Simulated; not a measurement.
**InAs: density, localisation and related maps**

```cif
data_structure
_symmetry_space_group_name_H-M 'P 1'
_symmetry_Int_Tables_number 1
_cell_length_a 5.7546
_cell_length_b 5.7546
_cell_length_c 5.7546
_cell_angle_alpha 90.000
_cell_angle_beta 90.000
_cell_angle_gamma 90.000
_cell_volume 190.57
loop_
_atom_site_label
_atom_site_type_symbol
_atom_site_fract_x
_atom_site_fract_y
_atom_site_fract_z
_atom_site_occupancy
In1 In 0.00000 0.50000 0.00000 1
In2 In 0.00000 0.00000 0.50000 1
In3 In 0.50000 0.00000 0.00000 1
In4 In 0.50000 0.50000 0.50000 1
As1 As 0.00000 0.00000 0.00000 1
As2 As 0.00000 0.50000 0.50000 1
As3 As 0.50000 0.50000 0.00000 1
As4 As 0.50000 0.00000 0.50000 1
```

Space group Fm-3m; a cell that goes back to a database of computed crystals (as listed there, or changed since), not necessarily the ambient phase.

All numbers below come from DFT PBEsol, plane waves, PAW.

In a PAW calculation such maps are meaningful between the atoms, not at the nuclei.

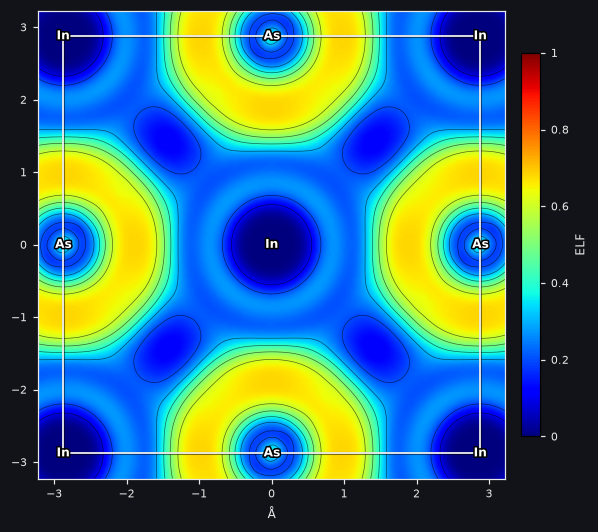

Figure 1. ELF on the (001) plane of the conventional cell.

**What does the map show?**

The section cuts through In and As sites. In–As (2.88 Å): the ELF is about 0.45 at the midpoint and 0.20 at its lowest between the atoms.

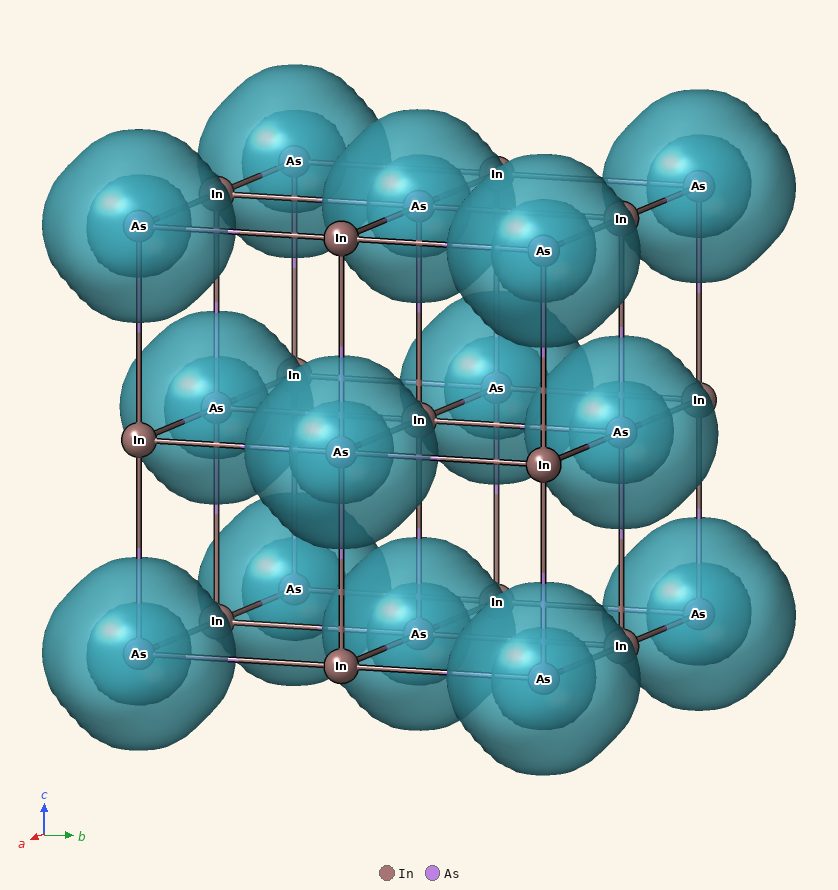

Figure 2. Isosurface of the electron localisation function at 0.6 (cyan), seen slightly off an axis. Only the valence region is drawn (cores and ρ < 0.01 e/Å³ removed). Sticks mark near contacts.

**Identify the bonds, lone pairs and shells in this picture.**

The ELF exceeds this value in four regions wrapped around As (the valence shell of each), counted in one cell of 8 atoms. Any copies at cell faces, edges or corners count once.

**Does the calculation make it a metal, or give it a gap?**

It is gapless in this calculation (a metal or semimetal).

Time and hardware: the run behind this (2 atoms in its input) took 7.6 s of wall time on one thread of Arm Neoverse V2. The host was shared, so the time is rough. The program was a development build.
